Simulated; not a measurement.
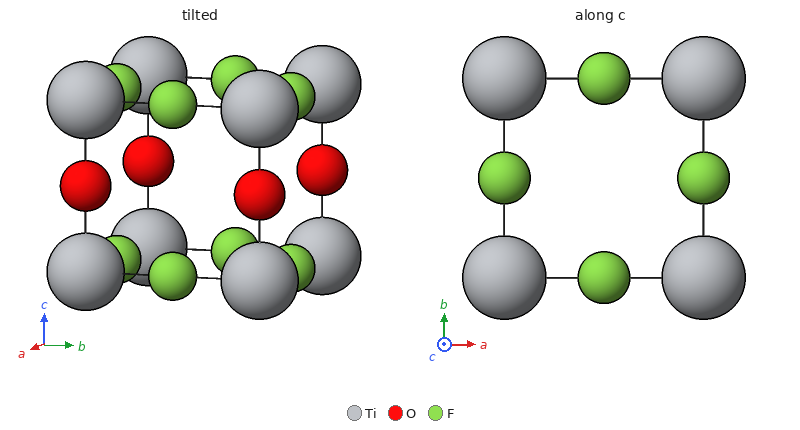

The crystal in a spheres-only representation, seen slightly off an axis and along the c axis. Thin lines show the conventional unit cell, with boundary atoms drawn in all their periodic places.

TiOF2, space group P4/mmm (No. 123), a = 3.904 Å, b = 3.904 Å, c = 3.664 Å, α = 90.00°, β = 90.00°, γ = 90.00°. The structure was taken from a structure listed in the Materials Project. Earlier steps of the study may have refined or changed the cell and positions. It went into a calculation with the program.

This one geometry was computed with an electronic-structure code (DFT, plane waves, PAW) at six levels of theory: PBE0, HSE06, PBE, Hartree-Fock, LC-wPBE and r2SCAN. It was relaxed beforehand with r2SCAN.

### Which level gives the highest pressure at this volume, and what does that say about its equilibrium volume?

Highest: PBE (3.8 GPa), which points to the largest equilibrium volume. Lowest, with the smallest volume: Hartree-Fock (-2.7 GPa) and LC-wPBE (-2.2 GPa). Levels within 0.5 GPa of each other can't be told apart.

### How does the band gap change with the level of theory?

PBE: a gap of 2.24 eV, indirect, though the smallest direct gap is only 2 meV larger; r2SCAN: a gap of 2.58 eV, indirect, though the smallest direct gap is only 3 meV larger; HSE06: a gap of 3.83 eV, indirect, though the smallest direct gap is only 4 meV larger; PBE0: a gap of 4.57 eV, indirect, though the smallest direct gap is only 3 meV larger; LC-wPBE: a gap of 9.01 eV, indirect, though the smallest direct gap is only 4 meV larger; Hartree-Fock: a gap of 12.72 eV, indirect, though the smallest direct gap is only 8 meV larger.

### Collect the results in a table.

| level | cutoff (eV) | k-mesh of the run's cell | gap (eV) | pressure (GPa) |
| --- | --- | --- | --- | --- |
| PBE0 | 420 | 4×4×6 | 4.57 | -1.3 |
| HSE06 | 420 | 4×4×6 | 3.83 | -1.2 |
| PBE | 420 | 6×6×8 | 2.24 | 3.8 |
| Hartree-Fock | 420 | 4×4×6 | 12.72 | -2.7 |
| LC-wPBE | 420 | 4×4×6 | 9.01 | -2.2 |
| r2SCAN | 500 | 6×6×8 | 2.58 | 0.0 |

Gaps are taken on the k-mesh, the band path or extra points of each run.

Timing: 6 timed runs behind this (inputs of 4 atoms) needed 2.7 to 45 s of wall time each (median 32 s), on 2 threads of Arm Neoverse V2. Among them: PBE band structure, 2.7 s; r2SCAN single point, 4.4 s; LC-wPBE single point, 25 s; PBE0 single point, 39 s; HSE06 single point, 40 s. Launch command: `dft run input.yaml --threads 2 --pin off --max-ram 2211MiB --backend cpu --events-out ev --progress --plain --runs-dir out`. The times give a sense of scale, and aren't a controlled comparison. The hosts were shared, and the program was a development build.
